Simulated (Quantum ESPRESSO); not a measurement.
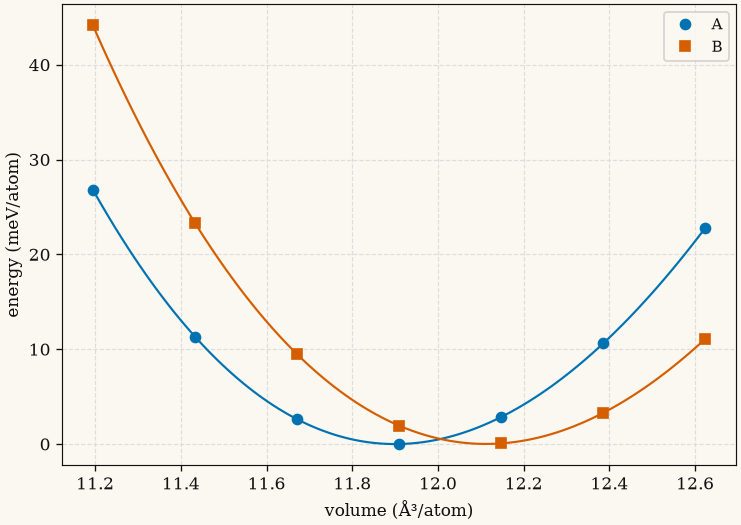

The figure compares two calculations of the energy against volume, each curve from its own zero. The first is for EuTiO₃, space group Pm-3m (No. 221).

The cell holds 5 atoms.

Calculation (Quantum ESPRESSO 7.5): plane-wave DFT, collinear spins; energies at scaled volumes of the given cell, shape and fractions fixed, counted from the fit's minimum, third-order Birch-Murnaghan fit. Level: PBE with D3(BJ), collinear spin.

```csv
setting,value
k mesh,7×7×7
occupations,Fermi–Dirac
smearing width,0.05 eV
potentials,SSSP 1.3 efficiency PBE
wave cutoff,748.3 eV
density cutoff,5987 eV
```

In the second, the level changes from PBE with D3(BJ) to PBE.

> Which of A and B is the second calculation, and what did the change do?

B. The equilibrium volume rises from 11.90 to 12.11 Å³/atom (+1.8 %) and the bulk modulus falls from 184 to 177 GPa (−3.8 %).

V0 and the bulk modulus come from third-order Birch–Murnaghan fits.

Timing: 16 timed runs behind this (inputs of 5 atoms) took 2.5 to 20 min of wall time each (median 2.9 min), on 2 MPI ranks of Arm Neoverse V1. The hosts were shared, so the times are rough.
